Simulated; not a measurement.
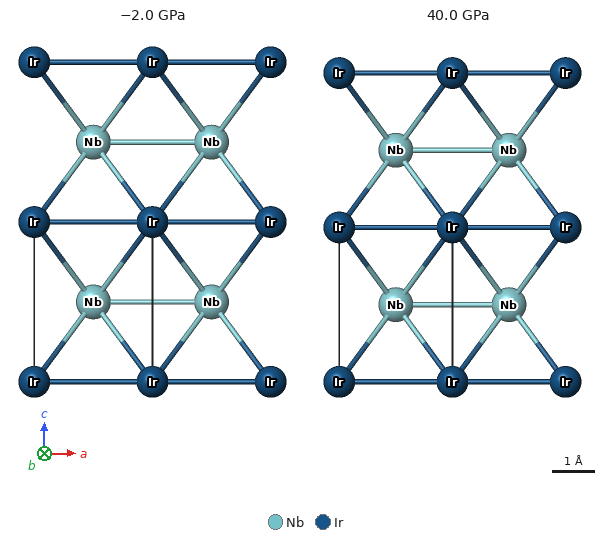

A crystal of NbIr (set up in P4/mmm), relaxed (cell and atoms) at several target pressures. The picture shows the first and the last member. A ball-and-stick model of the cell of the calculation, repeated 2 × 1 × 2 with one cell outlined, seen along the b axis.

Computed with an electronic-structure code: DFT r2SCAN, scalar-relativistic, plane waves, PAW. Set-up: plane-wave cutoff 500 eV; k-point mesh 14 × 14 × 12; occupations gaussian; smearing width 0.1 eV; no spin polarisation; cell and atoms relaxed; force threshold 0.008 eV/Å.

| pressure (GPa) | volume (Å³/atom) | a (Å) | c (Å) |
| --- | --- | --- | --- |
| −2.0 | 15.959 | 2.869 | 3.878 |
| 0.0 | 15.840 | 2.861 | 3.870 |
| 2.0 | 15.726 | 2.854 | 3.861 |
| 5.0 | 15.564 | 2.844 | 3.850 |
| 10.0 | ? | ? | ? |
| 20.0 | 14.867 | 2.798 | 3.798 |
| 40.0 | 14.130 | 2.746 | 3.747 |

> Estimate the missing row from the others, and compare with the calculation.

Murnaghan's form V = V₀(1 + B′P/B₀)^(−1/B′), with V₀ = 15.840 Å³ from the row at zero pressure, fits the other rows with B₀ = 277 GPa and B′ = 3.99 (largest miss 0.003 Å³). At 10.0 GPa it gives 15.840 × (1 + 3.99 × 10.0/277)^(−1/3.99) = 15.315 Å³ per atom. The calculation gives 15.311 Å³/atom (a = 2.827 Å, c = 3.831 Å). The estimate is 0.004 Å³/atom too high. From the first member to the last: Ir–Ir 2.869 → 2.746 Å, Nb–Nb 2.869 → 2.746 Å, Ir–Nb 2.806 → 2.698 Å.

The whole series:

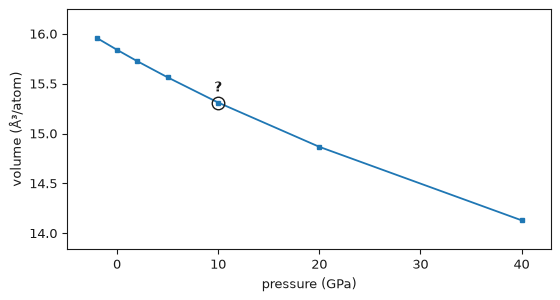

Time and hardware: 7 of the runs behind this (inputs of 2 atoms) needed 34 s to 1.8 min of wall time each (median 48 s), on one thread of Arm Neoverse V1 (where recorded). Among them: r2SCAN cell relaxation, 1.8 min. Launch command of the longest: `dft run input.yaml --threads 1 --pin off --max-ram 2560MiB --backend cpu --events-out ev --progress --plain --runs-dir out`. Some hosts were shared with other jobs. The program was a development build.
